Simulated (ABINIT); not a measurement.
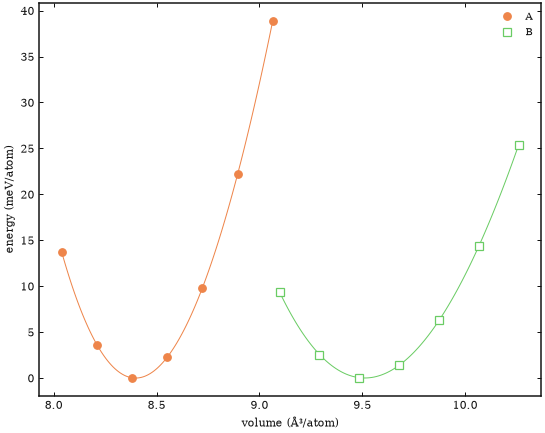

The figure compares two calculations of the energy against volume, each curve from its own zero. The first is for MgB₂, space group P6/mmm (No. 191).

The cell holds 3 atoms.

Calculation (ABINIT 10.8.3): plane-wave DFT, no spin polarisation; energies at scaled volumes of the given cell, shape and fractions fixed, counted from the fit's minimum, third-order Birch-Murnaghan fit. Level: PBEsol.

```tsv
setting	value
k mesh	10×10×8
occupations	Fermi–Dirac
smearing width	0.05 eV
potentials	PseudoDojo NC SR PBEsol v0.4.1 standard
wave cutoff	1143 eV
```

In the second, Mg is replaced by Ti on all its sites, which gives TiB₂ in the same structure.

Which of A and B is the second calculation, and what did the change do?

Answer. A. The equilibrium volume falls from 9.51 to 8.40 Å³/atom (−12 %) and the bulk modulus rises from 155 to 266 GPa (+72 %).

For both, limits of the calculation: pressures at fixed basis lie under the slope of the energies; shape and atomic fractions are frozen while scaling, which makes layered, chain and framework solids too stiff.

V0 and the bulk modulus come from third-order Birch–Murnaghan fits.

Time and hardware: of two timed runs behind this (PBEsol equation of state; inputs of 3 atoms), the shorter took 5.1 min of wall time and the longer 6.4 min, on one thread of Arm Neoverse V1 or Arm Neoverse V2. Launch command: `abinit run.abi > log 2>&1`. The hosts were shared with other jobs, which can slow a run.
